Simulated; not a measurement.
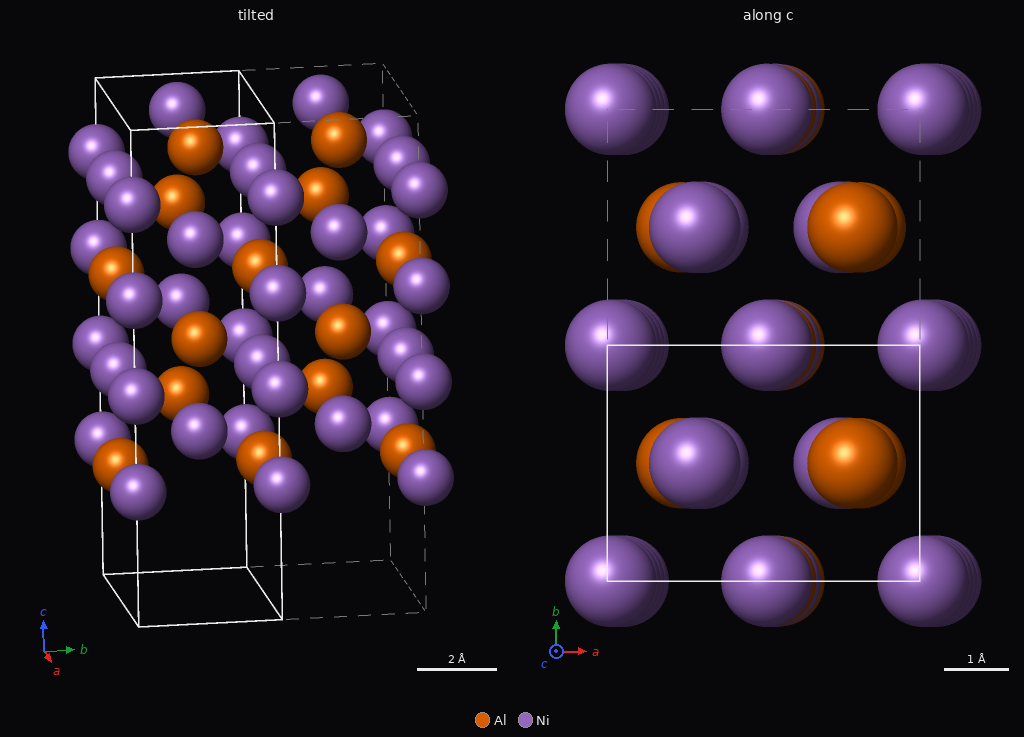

View slightly off an axis and along the c axis, drawn as a spheres-only model. The solid box is one conventional unit cell, and 1×2×1 cells are shown. Cell: a = 4.947 Å, b = 3.720 Å, c = 12.880 Å, α = 90.00°, β = 95.01°, γ = 90.00°.

- The solid is Al3Ni5.
- The symmetry is that of Pm (No. 6), on a primitive monoclinic lattice.
- One cell contains 6 Al, 10 Ni, 16 atoms in all.

The structure was taken from a structure listed in the Materials Project. The crystal was then opened or pressed together across a cut. It went into a calculation with the program.

At this level of theory the run's own cell isn't at rest (stretched, at -4 GPa and force components up to 0.9 eV/Å), so its distances can differ from those at equilibrium, the more so the softer the solid.

The PBEsol single point behind this (16 atoms in its input) took 3 min (wall time) on 2 threads of Intel Xeon Platinum 8259CL (Skylake/Cascade Lake), with a peak memory of 2.1 GiB. The host was shared with other jobs. The program was a development build.
